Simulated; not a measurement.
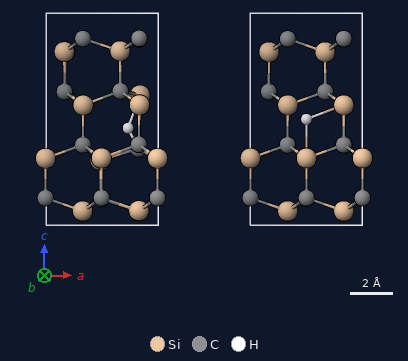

Two geometries of a defect cell of composition Si₁₆HC₁₆ (cell charge +1), drawn at one scale. One is the start of a relaxation, the other its converged end. The picture is a ball-and-stick view of the cell of the calculation (origin shifted), seen along the b axis.

Theory: DFT PBE, scalar-relativistic, plane waves, PAW. (plane-wave cutoff 420 eV; k-point mesh 2 × 2 × 2; occupations gaussian; smearing width 0.01 eV; no spin polarisation; atoms relaxed in a fixed cell; force threshold 0.025 eV/Å; at most 45 steps)

> Which of the two is the end point?

The left one is the relaxed one. Case: H interstitial, charge +1, atoms relaxed at the host's cell. Over 19 accepted moves (21 points after the start) the energy falls by 1.751 eV per cell of the calculation. Largest force component: 0.8 eV/Å at the start, 0.0089 eV/Å at the end. The line search rejected the trial steps at points 4, 19 of the run, counted from 0. The H atom moves most: 1.30 Å roughly along [3 1 −1]. Largest moves by element: H 1.30 Å, Si 0.48 Å, C 0.20 Å. The cell doesn't change. Some distances before and after: C–H 2.192 → 1.103 Å, H–Si 1.906 → 2.854 Å, C–Si 1.912 → 2.571 Å, Si–Si 3.086 → 3.646 Å. New near contacts form, among them: C–H (2.19 → 1.10 Å). Near contacts open, among them: C–Si (1.91 → 2.57 Å). Among the angles between lasting bonds that change: Si–C–Si 109.4° → 94.8°, Si–C–Si 109.4° → 96.5°, C–Si–C 109.0° → 119.8°. Cost: 85 s on 4 threads of Arm Neoverse V2, on a shared host, peak memory 1.1 GiB.

Limits of the set-up: the periodic images lie only 6.2 Å apart, so the values are limited by the cell's size; the cell is charged, on a uniform background, and energies carry no finite-size correction.
